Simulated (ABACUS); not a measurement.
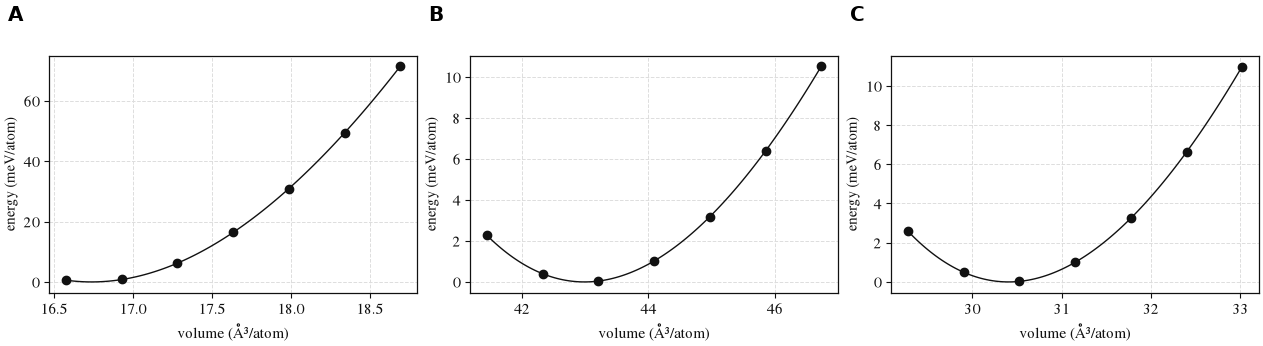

Each panel shows the energy against volume for one of these solids: KCl, Fm-3m (No. 225); KI, Fm-3m (No. 225); Ti, P6_3/mmc (No. 194).

Calculation (ABACUS 3.10.1): DFT in plane waves or numerical atomic orbitals with pseudopotentials, no spin polarisation; energies at scaled volumes of the given cell, shape and fractions fixed, counted from the fit's minimum, third-order Birch-Murnaghan fit. Level: PBEsol.

### Which panel belongs to which solid?

A is Ti (energy from 0.58 meV/atom to 71.45 meV/atom, V0 16.74 Å³/atom, B0 118 GPa); B is KI (energy from 0.04 meV/atom to 10.51 meV/atom, V0 42.99 Å³/atom, B0 12.2 GPa); C is KCl (energy from 0.03 meV/atom to 10.98 meV/atom, V0 30.41 Å³/atom, B0 18.5 GPa).

For Ti, limits of the calculation: the atomic fractions, and in a volume scan the shape, are frozen while scaling, which makes layered, chain and framework solids too stiff.

Run times: 24 timed runs behind this (PBEsol equation of state; inputs of 2 atoms) took 5.2 to 94 s of wall time each (median 6.9 s), on 4 MPI ranks of various AMD EPYC and Intel Xeon processors. Launch command: `OMP_NUM_THREADS=1 mpirun -np 4 abacus > log`. The hosts were shared with other jobs.
